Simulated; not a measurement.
```
Te Sn
1.0
     7.27012    0.00000    0.00000
     0.00000    0.00000   -7.27012
     0.00000    7.27012    0.00000
Te Sn
4 4
Direct
  0.25000 0.75000 0.25000
  0.75000 0.75000 0.75000
  0.75000 0.25000 0.25000
  0.25000 0.25000 0.75000
  0.50000 0.50000 0.00000
  0.00000 0.50000 0.50000
  0.00000 0.00000 0.00000
  0.50000 0.00000 0.50000
```

Space group F-43m; a structure from a database of computed crystals, not necessarily the ambient phase.

Method: Kohn-Sham DFT of a periodic cell, r2SCAN, built-in PAW.

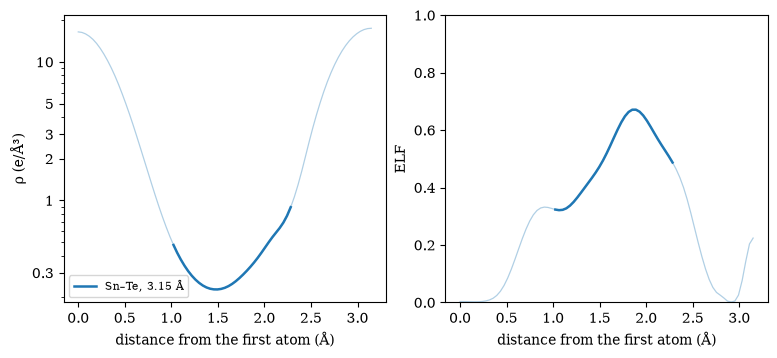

SnTe. Valence charge density (pseudo) and ELF along straight lines between neighbouring atoms. Thin, pale parts lie inside the atomic spheres.

The density is the valence pseudo-density of a PAW calculation; it isn't the true density close to the nuclei.

### What can be read from the curves?

Sn–Te (3.15 Å): ρ is about 0.23 e/Å³ halfway; the ELF peaks at about 0.65 in the valence shell of Te, 1.3 Å from its nucleus, and is about 0.50 at the midpoint.

Run time: the r2SCAN single point behind this (2 atoms in its input) took 13 s of wall time on 2 threads of Intel Xeon at 2.5 GHz (Skylake/Cascade Lake), with a peak memory of 0.62 GiB. The host was shared with other jobs. The program was a development build.
